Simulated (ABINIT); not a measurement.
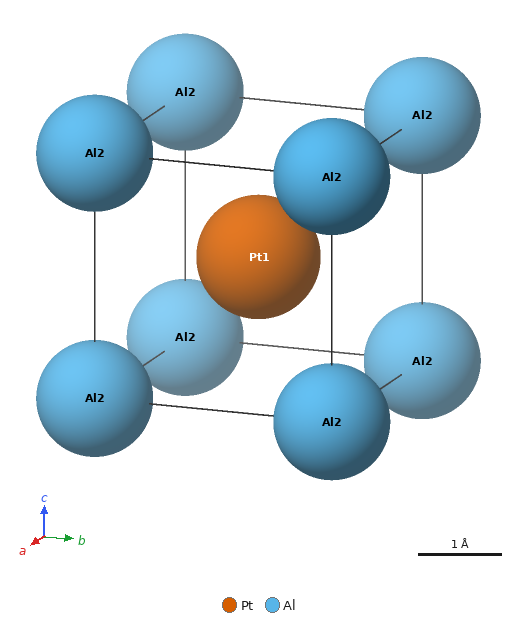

Fig. 1: The input geometry (spheres-only view of the cell of the calculation, seen slightly off an axis; atoms are numbered from 1 in the order of the input). An atom can appear more than once, as a periodic image.

Phonons q calculation, with input and output: AlPt (part 1 of 2)

AlPt (Pm-3m, 2 atoms in the cell), computed with Kohn-Sham DFT of a periodic cell, LDA, JTH PAW LDA v2.0, no spin polarisation (ABINIT 10.8.3).

The structure derives from a Materials Project entry.

**What the program printed**
```
.Version 10.8.3 of ABINIT
 DATASET    1 : space group Pm -3 m (#221); Bravais cP (primitive cubic)
================================================================================
 Values of the parameters that define the memory need for DATASET  1.
     intxc =       0    ionmov =       0      iscf =      17    lmnmax =      18
     lnmax =       6     mgfft =      20  mpssoang =       3    mqgrid =    3001
     natom =       2  nloc_mem =       2    nspden =       1   nspinor =       1
    nsppol =       1      nsym =      48    n1xccc =       1    ntypat =       2
    occopt =       7   xclevel =       1
       mpw =         405          nfft =        8000          nkpt =          56
 PAW method is used; the additional fine FFT grid is defined by:
   mgfftf=        27    nfftf =     19683
================================================================================
================================================================================

 DATASET    2 : space group Pm -3 m (#221); Bravais cP (primitive cubic)
================================================================================
 Values of the parameters that define the memory need for DATASET  2 (RF).
     intxc =       0      iscf =       7    lmnmax =      18     lnmax =       6
     mgfft =      20  mpssoang =       3    mqgrid =    3001     natom =       2
  nloc_mem =       2    nspden =       1   nspinor =       1    nsppol =       1
      nsym =      48    n1xccc =       1    ntypat =       2    occopt =       7
   xclevel =       1
      nfft =        8000          nkpt =        1000
================================================================================
================================================================================

--------------------------------------------------------------------------------
------------- Echo of variables that govern the present computation ------------
--------------------------------------------------------------------------------
 -outvars: echo values of preprocessed input variables --------
            acell      5.8421752456E+00  5.8421752456E+00  5.8421752456E+00 Bohr
              amu      1.95080000E+02  2.69815390E+01
             ecut      1.20000000E+01 Hartree
           getwfk1          0
           getwfk2          1
             iscf1         17
             iscf2          7
                       outvar_i_n : Printing only first  50 k-points.
              ixc           7
           jdtset        1    2
                       outvar_i_n : Printing only first  50 k-points.
           kptopt1          1
           kptopt2          3
         kptrlatt       10    0    0      0   10    0      0    0   10
          kptrlen      5.84217525E+01
            natom           2
            nband1         15
            nband2         15
           nbdbuf1          4
           nbdbuf2          2
           ndtset           2
            ngfft          20      20      20
          ngfftdg1         27      27      27
          ngfftdg2         30      30      30
             nkpt1         56
             nkpt2       1000
            nline1          6
            nline2          4
             nqpt1          0
             nqpt2          1
            nstep          80
             nsym          48
           ntypat           2
                       prtocc : prtvol=0, do not print more k-points.
                       prtocc : prtvol=0, do not print more k-points.
           occopt           7
        optdriver1          0
        optdriver2          1
        pawecutdg      2.40000000E+01 Hartree
           prtden           0
        prtebands           0
           prteig           0
            prtwf1          1
            prtwf2          0
              qpt1     0.00000000E+00  0.00000000E+00  0.00000000E+00
              qpt2     0.00000000E+00  5.00000000E-01  0.00000000E+00
           rfphon1          0
           rfphon2          1
          spgroup         221
           tolvrs1     1.00000000E-11
           tolvrs2     1.00000000E-08
           tolwfr1     1.00000000E-14
           tolwfr2     0.00000000E+00
           tsmear      7.34986000E-03 Hartree
            typat      1  2
           useylm           1
                       outvars : Printing only first  50 k-points.
           xangst      1.5457730000E+00  1.5457730000E+00  1.5457730000E+00
                       0.0000000000E+00  0.0000000000E+00  0.0000000000E+00
            xcart      2.9210876228E+00  2.9210876228E+00  2.9210876228E+00
                       0.0000000000E+00  0.0000000000E+00  0.0000000000E+00
             xred      5.0000000000E-01  5.0000000000E-01  5.0000000000E-01
                       0.0000000000E+00  0.0000000000E+00  0.0000000000E+00
            znucl       78.00000   13.00000

================================================================================

 chkinp: Checking input parameters for consistency, jdtset=   1.

 chkinp: Checking input parameters for consistency, jdtset=   2.

================================================================================
== DATASET  1 ==================================================================

--- !DatasetInfo
iteration_state: {dtset: 1, }
dimensions: {natom: 2, nkpt: 56, mband: 15, nsppol: 1, nspinor: 1, nspden: 1, mpw: 405, }
cutoff_energies: {ecut:  12.0, pawecutdg:  24.0, }
electrons: {nelect:   1.30000000E+01, charge:   0.00000000E+00, occopt:   7.00000000E+00, tsmear:   7.34986000E-03, }
meta: {optdriver: 0, ionmov: 0, optcell: 0, iscf: 17, paral_kgb: 0, }
...

 Exchange-correlation functional for the present dataset will be:
  LDA: Perdew-Wang 92 LSD fit to Ceperley-Alder data - ixc=7
  J.P.Perdew and Y.Wang, PRB 45, 13244 (1992)

 Real(R)+Recip(G) space primitive vectors, cartesian coordinates (Bohr,Bohr^-1):
 R(1)=  5.8421752  0.0000000  0.0000000  G(1)=  0.1711691  0.0000000  0.0000000
 R(2)=  0.0000000  5.8421752  0.0000000  G(2)=  0.0000000  0.1711691  0.0000000
 R(3)=  0.0000000  0.0000000  5.8421752  G(3)=  0.0000000  0.0000000  0.1711691
 Unit cell volume ucvol=  1.9939935E+02 bohr^3
 Angles (23,13,12)=  9.00000000E+01  9.00000000E+01  9.00000000E+01 degrees

 Coarse grid specifications (used for wave-functions):

 getcut: wavevector=  0.0000  0.0000  0.0000  ngfft=  20  20  20
         ecut(hartree)=     12.000   => boxcut(ratio)=   2.19533

 Fine grid specifications (used for densities):

 getcut: wavevector=  0.0000  0.0000  0.0000  ngfft=  27  27  27
         ecut(hartree)=     24.000   => boxcut(ratio)=   2.01803

--- Pseudopotential description ------------------------------------------------
- pspini: atom type   1  psp file is ./Pt.LDA_PW-JTH.xml
 Pseudopotential format is: paw10
 basis_size (lnmax)=  6 (lmn_size= 18), orbitals=   0   0   1   1   2   2
 Spheres core radius: rc_sph= 2.51621648
 Shapefunction is SIN type: shapef(r)=[sin(pi*r/rshp)/(pi*r/rshp)]**2
 Radius for shape functions =  2.25451594
 Compensation charge density is not taken into account in XC energy/potential

- pspini: atom type   2  psp file is ./Al.LDA_PW-JTH.xml
 Pseudopotential format is: paw10
 basis_size (lnmax)=  4 (lmn_size=  8), orbitals=   0   0   1   1
 Spheres core radius: rc_sph= 1.90363307
 Shapefunction is SIN type: shapef(r)=[sin(pi*r/rshp)/(pi*r/rshp)]**2
 Radius for shape functions =  1.60786206
 Compensation charge density is not taken into account in XC energy/potential

   3.39054184E+02                                ecore*ucvol(ha*bohr**3)
--------------------------------------------------------------------------------

================================================================================

--- !BeginCycle
iteration_state: {dtset: 1, }
solver: {iscf: 17, nstep: 80, nline: 6, wfoptalg: 10, }
tolerances: {tolwfr: 1.00E-14, tolvrs: 1.00E-11, }
...

     iter   Etot(hartree)      deltaE(h)  residm     nres2
 ETOT  1  -29.262451084592    -2.926E+01 5.903E-01 5.453E+00
 ETOT  2  -29.464578795335    -2.021E-01 1.167E-03 5.785E+00
 ETOT  3  -29.382263467978     8.232E-02 4.059E-03 2.994E-01
 ETOT  4  -29.386424677990    -4.161E-03 8.965E-05 7.136E-03
 ETOT  5  -29.386870732059    -4.461E-04 4.520E-06 1.783E-02
 ETOT  6  -29.386795848598     7.488E-05 5.987E-06 3.011E-03
 ETOT  7  -29.386777767661     1.808E-05 3.839E-07 4.835E-05
 ETOT  8  -29.386781642356    -3.875E-06 1.509E-08 1.172E-05
 ETOT  9  -29.386781736499    -9.414E-08 1.223E-08 1.136E-06
 ETOT 10  -29.386781725695     1.080E-08 1.650E-10 1.060E-07
 ETOT 11  -29.386781726008    -3.126E-10 1.327E-10 5.315E-08
 ETOT 12  -29.386781725945     6.334E-11 1.089E-11 3.741E-09
 ETOT 13  -29.386781725944     1.144E-12 6.511E-13 1.033E-10
 ETOT 14  -29.386781725952    -8.207E-12 2.479E-13 5.737E-10
 ETOT 15  -29.386781725950     1.464E-12 3.482E-14 2.410E-10
 ETOT 16  -29.386781725952    -2.156E-12 1.286E-14 4.961E-10
 ETOT 17  -29.386781725949     3.851E-12 1.021E-13 3.157E-12
 ETOT 18  -29.386781725949    -2.665E-13 9.997E-15 4.575E-12

 At SCF step   18  max residual=  1.00E-14 < tolwfr=  1.00E-14 AND nres2   =  4.57E-12 < tolvrs=  1.00E-11 =>converged.

 Cartesian components of stress tensor (hartree/bohr^3)
  sigma(1 1)=  3.88573859E-04  sigma(3 2)=  0.00000000E+00
  sigma(2 2)=  3.88573859E-04  sigma(3 1)=  0.00000000E+00
  sigma(3 3)=  3.88573859E-04  sigma(2 1)=  0.00000000E+00

--- !ResultsGS
iteration_state: {dtset: 1, }
comment   : Summary of ground state results
lattice_vectors:
- [  5.8421752,   0.0000000,   0.0000000, ]
- [  0.0000000,   5.8421752,   0.0000000, ]
- [  0.0000000,   0.0000000,   5.8421752, ]
lattice_lengths: [   5.84218,    5.84218,    5.84218, ]
lattice_angles: [ 90.000,  90.000,  90.000, ] # degrees, (23, 13, 12)
lattice_volume:   1.9939935E+02
convergence: {deltae: -2.665E-13, res2:  4.575E-12, residm:  9.997E-15, diffor: null, }
etotal    :  -2.93867817E+01
entropy   :   0.00000000E+00
fermie    :   3.75608504E-01
cartesian_stress_tensor: # hartree/bohr^3
- [  3.88573859E-04,   0.00000000E+00,   0.00000000E+00, ]
- [  0.00000000E+00,   3.88573859E-04,   0.00000000E+00, ]
- [  0.00000000E+00,   0.00000000E+00,   3.88573859E-04, ]
pressure_GPa:  -1.1432E+01
xred      :
- [  5.0000E-01,   5.0000E-01,   5.0000E-01, Pt]
- [  0.0000E+00,   0.0000E+00,   0.0000E+00, Al]
cartesian_forces: # hartree/bohr
- [ -0.00000000E+00,  -0.00000000E+00,  -0.00000000E+00, ]
- [ -0.00000000E+00,  -0.00000000E+00,  -0.00000000E+00, ]
force_length_stats: {min:   0.00000000E+00, max:   0.00000000E+00, mean:   0.00000000E+00, }
...

 Integrated electronic density in atomic spheres:
 ------------------------------------------------
 Atom  Sphere_radius  Integrated_density
    1        2.51622          8.78255234
    2        1.90363          0.74933416

================================================================================

 ----iterations are completed or convergence reached----

 Mean square residual over all n,k,spin=   55.045E-16; max=  99.968E-16
 reduced coordinates (array xred) for    2 atoms
       0.500000000000      0.500000000000      0.500000000000
       0.000000000000      0.000000000000      0.000000000000
 rms dE/dt=  0.0000E+00; max dE/dt=  0.0000E+00; dE/dt below (all hartree)
    1       0.000000000000      0.000000000000      0.000000000000
    2       0.000000000000      0.000000000000      0.000000000000

 cartesian coordinates (angstrom) at end:
    1      1.54577300000000     1.54577300000000     1.54577300000000
    2      0.00000000000000     0.00000000000000     0.00000000000000

 cartesian forces (hartree/bohr) at end:
    1     -0.00000000000000    -0.00000000000000    -0.00000000000000
    2     -0.00000000000000    -0.00000000000000    -0.00000000000000
 frms,max,avg= 0.0000000E+00 0.0000000E+00   0.000E+00  0.000E+00  0.000E+00 h/b

 cartesian forces (eV/Angstrom) at end:
    1     -0.00000000000000    -0.00000000000000    -0.00000000000000
    2     -0.00000000000000    -0.00000000000000    -0.00000000000000
 frms,max,avg= 0.0000000E+00 0.0000000E+00   0.000E+00  0.000E+00  0.000E+00 e/A
 length scales=  5.842175245646  5.842175245646  5.842175245646 bohr
              =  3.091546000000  3.091546000000  3.091546000000 angstroms
 Fermi (or HOMO) energy (hartree) =   0.37561   Average Vxc (hartree)=  -0.42028
 Eigenvalues (hartree) for nkpt=  56  k points:
 kpt#   1, nband= 15, wtk=  0.00100, kpt=  0.0000  0.0000  0.0000 (reduced coord)
  -0.04956    0.17113    0.17113    0.27906    0.27906    0.27906    0.51661    0.51661
   0.51661    0.71197    0.71197    0.71861    1.04736    1.04736    1.04736
      occupation numbers for kpt#   1
   2.00000    2.00000    2.00000    2.00000    2.00000    2.00000    0.00000    0.00000
   0.00000    0.00000    0.00000    0.00000    0.00000    0.00000    0.00000
 prteigrs : prtvol=0 or 1, do not print more k-points.

--- !EnergyTerms
iteration_state     : {dtset: 1, }
comment             : Components of total free energy in Hartree
kinetic             :  8.69192345111435E+00
hartree             :  4.16027772909815E+00
xc                  : -3.96159802720687E+00
Ewald energy        : -3.05863457050046E+01
psp_core            :  1.70037756825683E+00
local_psp           : -1.27565278720372E+01
PAW spherical_terms :  3.36552794613304E+00
internal            : -2.93863649096464E+01
'-kT*entropy'       : -4.13539598442443E-04
total_energy        : -2.93867784492448E+01
total_energy_eV     : -7.99654978907472E+02
...

--- !EnergyTermsDC
iteration_state     : {dtset: 1, }
comment             : '"Double-counting" decomposition of free energy'
band_energy         :  2.73455053594321E+00
Ewald energy        : -3.05863457050046E+01
psp_core            :  1.70037756825683E+00
xc_dc               : -3.65765363276612E+00
PAW spherical_terms :  4.22703047220295E-01
internal            : -2.93863681863504E+01
'-kT*entropy'       : -4.13539598442443E-04
total_energy_dc     : -2.93867817259489E+01
total_energy_dc_eV  : -7.99655068071131E+02
...

--- !EnergyTermsWithPAWCore
iteration_state     : {dtset: 1, }
comment             : 'Components of total free energy, including PAW core contributions'
Total energy        : -1.86455013961776E+04
Total energy DC     : -1.86455013994543E+04
Total energy (eV)   : -5.07369940241368E+05
Total energy DC (eV): -5.07369940330531E+05
...
```

Launch command: `abinit run.abi > log 2>&1`.
